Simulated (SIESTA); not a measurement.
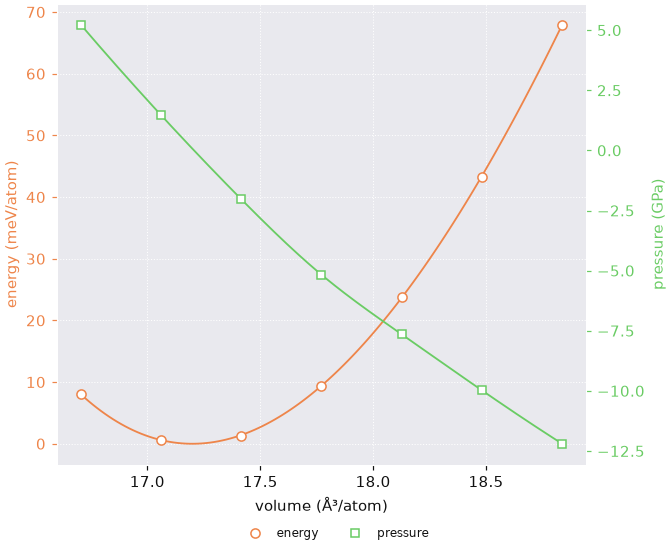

How it was computed, with SIESTA 5.4.2: DFT in numerical atomic orbitals with pseudopotentials, no spin polarisation; energies at scaled volumes of the given cell, shape and fractions fixed, counted from the fit's minimum, third-order Birch-Murnaghan fit. Level: PBEsol.

- k mesh: 11×11×6
- occupations: Fermi–Dirac
- smearing width: 0.05 eV
- potentials: PseudoDojo 0.4 standard, converted to PSML, two zetas on semicore shells
- program settings: basis DZP, mesh cutoff 800 Ry

Cell as given: a = 2.900 Å, b = 2.900 Å, c = 4.880 Å, α = 90.00°, β = 90.00°, γ = 120.00°; 2 atoms.

Energy and pressure against volume for Au, space group P6_3/mmc (No. 194).

A third-order Birch–Murnaghan fit gives V0 = 17.20 Å³/atom, B0 = 170 GPa and B′ = 5.6. The energy is 8.02 meV/atom at volume 16.70 Å³/atom and 67.96 meV/atom at 18.84 Å³/atom; the lowest computed point is at volume 17.06 Å³/atom (0.65 meV/atom), in a single well. The pressure falls from 5.23 GPa at volume 16.70 Å³/atom to −12.20 GPa at 18.84 Å³/atom, and changes sign near 17.21 Å³/atom.

Note: mulliken charges mean little with such far-reaching orbitals; short basis over semicore shells; spin-orbit coupling left out, heavy elements; the atomic fractions, and in a volume scan the shape, are frozen while scaling, which makes layered, chain and framework solids too stiff.

The PBEsol equation of state behind this (2 atoms in its input) took 5.2 min of wall time on one thread of AMD EPYC 7R43 (Zen 3). The host was shared with other jobs, which can slow a run.
